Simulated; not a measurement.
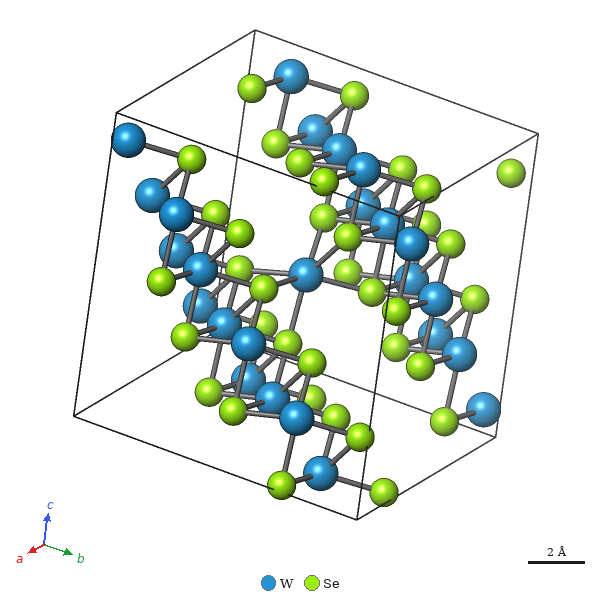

We look at a ball-and-stick model of the crystal slightly off an axis. The lines enclose the supercell; boundary atoms appear with their images. The host is WSe₂, in a cell of 48 sites, and the cell is neutral.

> What defect is present?

An interstitial tungsten atom. It is bonded to six Se in a distorted trigonal prismatic arrangement at about 2.6 Å. Some metal-metal contacts may not be counted.

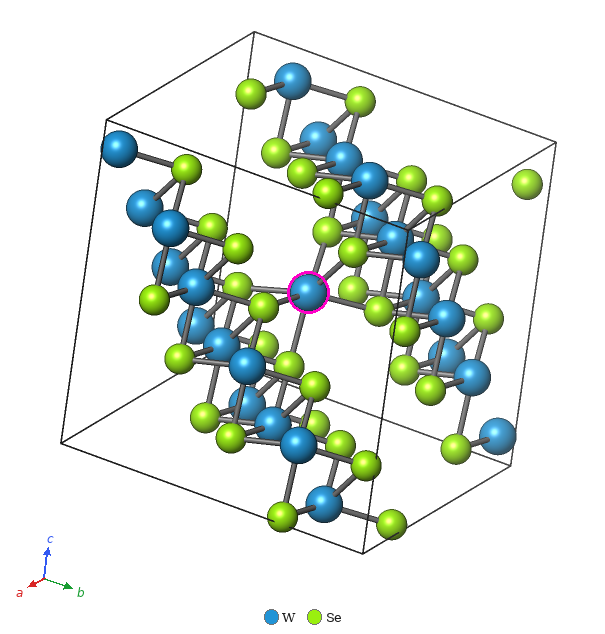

The same cell with a ring at the defect's site.

It goes back to a structure listed in the Materials Project, repeated into a supercell with a point defect put in. Earlier steps of the study, as a rule a relaxation of our own, may have changed the cell and positions, so they can lie some per cent off the listed ones. It was set up as input for a calculation with the program.

Run time: the PBE+D3(BJ) relaxation behind this (49 atoms in its input) was stopped at its time limit after 13 min of wall time on 4 threads of Arm Neoverse V2, with a peak memory of 7.4 GiB. The machine was shared, so the time is rough. The program was a development build.
